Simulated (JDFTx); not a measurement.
**PrP: 7 runs along one coordinate**

System: PrP (Fm-3m, 2 atoms in the cell).
Method: Kohn-Sham DFT of a periodic cell, PBE, PseudoDojo-SR-PBE-0.5-standard + PseudoDojo-SR-PBE-0.4-3plus, no spin polarisation (JDFTx 1.7.0 (patched build)).

The 7 runs differ only in the geometry, by an even scaling of the cell at fixed fractional positions. The structure derives from an entry of the Crystallography Open Database.

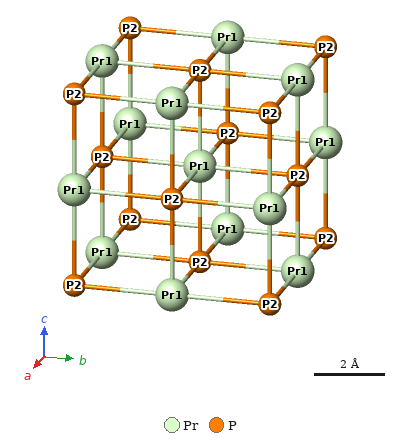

Figure 1. The structure of run 4 (ball-and-stick view of the cell 4 times as large as that of the calculation, set on its symmetry axes, seen at an oblique angle; atoms are numbered from 1 in the order of the input). An atom can appear more than once, as a periodic image.

### Input of run 4
```
lattice \
    0.0000000000     5.5557948064     5.5557948064 \
    5.5557948064     0.0000000000     5.5557948064 \
    5.5557948064     5.5557948064     0.0000000000
coords-type Lattice
ion Pr     0.5000000000     0.5000000000     0.5000000000 1
ion P      0.0000000000     0.0000000000     0.0000000000 1

ion-species pseudo/Pr.upf
ion-species pseudo/P.upf
elec-cutoff 25 200
elec-ex-corr gga-PBE
kpoint-folding 8 8 8
elec-smearing Fermi 0.0018374661
elec-n-bands 14
electronic-SCF nIterations 100 energyDiffThreshold 1e-09
electronic-minimize nIterations 30 energyDiffThreshold 1e-7
forces-output-coords Cartesian

dump-name run.$VAR
dump End Ecomponents EigStats BandEigs Kpoints Forces Stress ElecDensity Dtot KEdensity
```

Command:
```bash
jdftx -c 1 -i PrP.in -o PrP.out
```

Lattice vectors (Å) and fractional positions of run 4:
```
   0.000000    2.940000    2.940000
   2.940000    0.000000    2.940000
   2.940000    2.940000    0.000000
Pr  0.500000  0.500000  0.500000
P   0.000000  0.000000  0.000000
```

Run 6 differs from it as follows:
```diff
-    0.0000000000     5.5557948064     5.5557948064 \
-    5.5557948064     0.0000000000     5.5557948064 \
-    5.5557948064     5.5557948064     0.0000000000
+    0.0000000000     5.6289057537     5.6289057537 \
+    5.6289057537     0.0000000000     5.6289057537 \
+    5.6289057537     5.6289057537     0.0000000000
```

### Results, with one run withheld

```csv
run,volume per atom (Å³),"free energy per atom, from the lowest run given (meV)",pressure (GPa)
1,23.887,57.63,8.61
2,24.396,33.84,6.41
3,24.904,16.70,4.42
4,25.412,5.60,2.60
5,25.920,0.00,0.95
6,26.429,?,?
7,26.937,3.28,−1.90
```

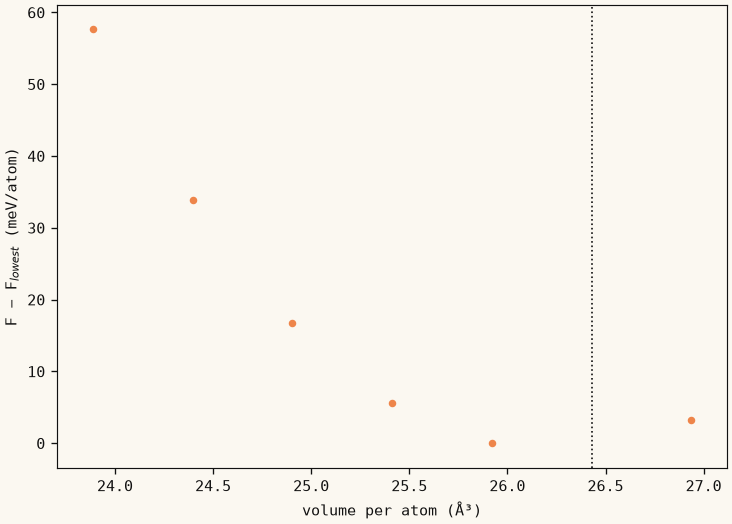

Figure 2. Free energy per atom of the runs given; the dotted line marks run 6.

Estimate the energy of run 6 from the others.

A cubic polynomial in V^(−2/3) (the Birch–Murnaghan form), fitted to the 6 runs given, misses them by at most 0.01 meV per atom. With x = V^(−2/3) − 0.11631 Å⁻², it reads F = 9.3342 + 6713.1 x + 1.0923e+06 x² − 7.7024e+05 x³ (meV per atom). At run 6 it gives −0.64 meV per atom, and the run itself gives −0.62. The slope of the fit gives a pressure −dF/dV of −0.54 GPa there, and the run prints −0.54 GPa. The fit has its minimum at 26.240 Å³ per atom, where V d²F/dV² gives 76.5 GPa: the bulk modulus at this level, since symmetry fixes the shape and the positions.

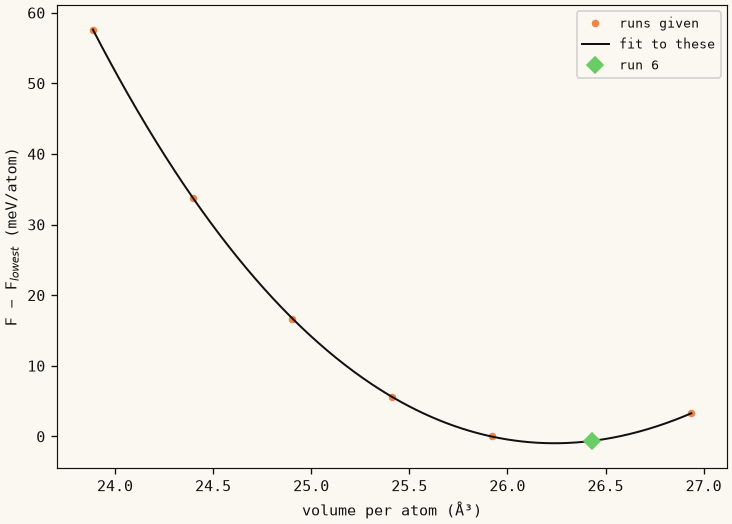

Figure 3. The fit and the withheld run.

### Some lines of the output (run 6)
```
[...]
unit cell volume = 356.699
     Etot =      -40.3065356465079248
        F =      -40.3066123525285605
	HOMO-LUMO gap: +0.014146
	Optical gap  : +0.024658 at state 12 ( [ +0.000000 +0.250000 +0.250000 ] spin 0 )
```

Notes: Points of doubt noted for this run: f electrons in core.

Timing: 7 timed runs behind this (PBE equation of state; inputs of 2 atoms) needed 70 to 87 s of wall time each (median 70 s), on one thread of Arm Neoverse N1. The hosts were shared with other jobs.
